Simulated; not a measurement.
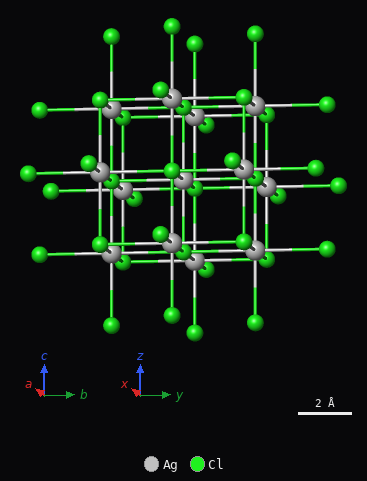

A scan of crystalline AgCl (Fm-3m): the cell is strained equally along x and y and separately along z, with the atoms kept at their fractional coordinates. x, y and z are the Cartesian axes of the input. The picture shows the reference cell. Style: ball-and-stick. Shown: the conventional cell (4 times the calculation's cell), along the a axis, with a slight tilt. Lengths and directions refer to the drawn axes.

Computed with DFT PBE, scalar-relativistic, plane waves, PAW. (plane-wave cutoff 420 eV; k-point mesh 8 × 8 × 8; occupations gaussian; smearing width 0.05 eV; no spin polarisation). Energies (free energies at the smearing named) are counted from the cell as listed in its source, which wasn't relaxed.

Input file:
```yaml
crystal:
  lattice:
    - [0.0, 2.77315, 2.77315]
    - [2.77315, 0.0, 2.77315]
    - [2.77315, 2.77315, 0.0]
  atoms:
    - { symbol: Ag, position: [0.5, 0.5, 0.5] }
    - { symbol: Cl, position: [0.0, 0.0, 0.0] }
basis:
  ecutwfc: 420
kpoints:
  mp_grid: { grid: [8, 8, 8] }
hamiltonian:
  xc: pbe
scf:
  occupations: { method: gaussian, width: 0.05 }
output:
  forces: true
  stress: true
  eigenvalues: true
```

Run as
```bash
dft run input.yaml --threads 1 --pin off --max-ram 1228MiB --backend cpu --events-out ev --progress --plain --runs-dir out
```

Q: What energies does the calculation give on a grid with rows −0.080, −0.040, 0.000, 0.040, 0.080 and columns −0.080, −0.040, 0.000, 0.040, 0.080 (strain along x and y; strain along z)?

A: Rows: strain along x and y; columns: strain along z; values in meV/atom.

|  | −0.080 | −0.040 | 0.000 | 0.040 | 0.080 |
| --- | --- | --- | --- | --- | --- |
| −0.080 | 319 | 227 | 169 | 134 | 113 |
| −0.040 | 147 | 82 | 45 | 26 | 19 |
| 0.000 | 59 | 17 | 0 | −3 | 3 |
| 0.040 | 22 | 1 | 2 | 14 | 32 |
| 0.080 | 15 | 13 | 30 | 56 | 86 |

In pairs of (strain along x and y; strain along z): the lowest computed point lies at (0.000, 0.040) (−3 meV/atom), the highest at (−0.080, −0.080) (319 meV/atom). The valley is tilted: raising the in-plane strain is made harder by raising the strain along z. Over the ranges scanned the energy rises more along the first axis, the in-plane strain. The pressure runs from −4.9 GPa at (0.080, 0.080) to 25.3 GPa at (−0.080, −0.080).

As a map, interpolated between the computed points (dots):

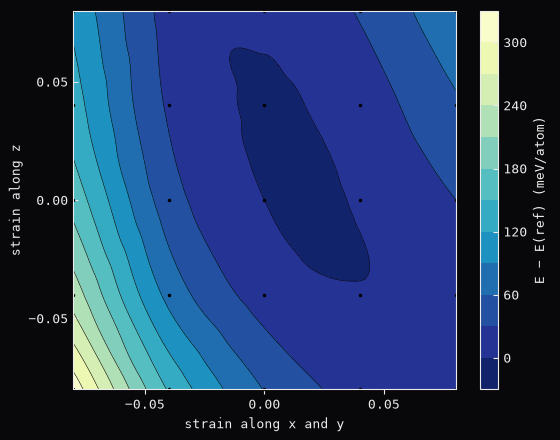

Time and hardware: 25 of the runs behind this (PBE single point; inputs of 2 atoms) took 1.2 to 3.3 s of wall time each (median 2.7 s), on one thread of Arm Neoverse N1 (where recorded). Some hosts were shared, so the times are rough. The program was a development build.
